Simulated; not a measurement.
Consider InP.

Space group Fm-3m; the calculation finds a residual pressure of about −5 GPa at this fixed cell. This isn't the usual form at ambient conditions.

```
CELL_PARAMETERS angstrom
5.71000 0.00000 0.00000
0.00000 5.71000 0.00000
0.00000 0.00000 5.71000
ATOMIC_POSITIONS crystal
In 0.00000 0.00000 0.00000
In 0.50000 0.50000 0.00000
In 0.50000 0.00000 0.50000
In 0.00000 0.50000 0.50000
P 0.50000 0.00000 0.00000
P 0.00000 0.50000 0.00000
P 0.00000 0.00000 0.50000
P 0.50000 0.50000 0.50000
```

These are results of an electronic-structure code, DFT PBE, scalar-relativistic, plane waves, PAW, not measurements.

Q: What makes up the frontier states of this crystal?

A: The calculation finds no gap at the Fermi level.
The states at the Fermi level: P 3p (80 %) and In 5p (10 %) by Löwdin projection on a minimal orbital set; in space P about 80 % and In about 20 %.

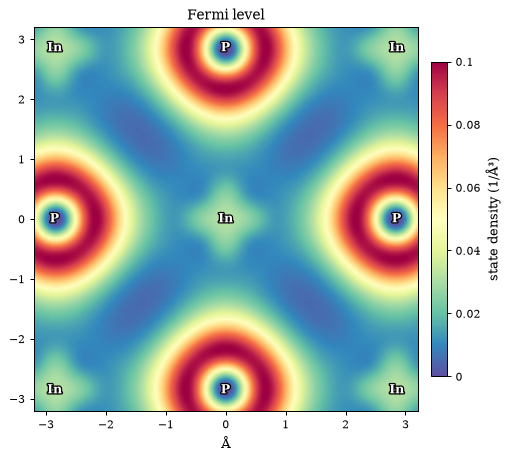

Computed densities of these states (window −0.25 to +0.25 eV about the Fermi level) on the (001) plane of the conventional cell.

Core electrons are frozen (PAW), so the fields are smoothed inside the atomic spheres.

The run took 1.7 s on 2 threads of Arm Neoverse V1, with other jobs on the host, peak memory 0.34 GiB.
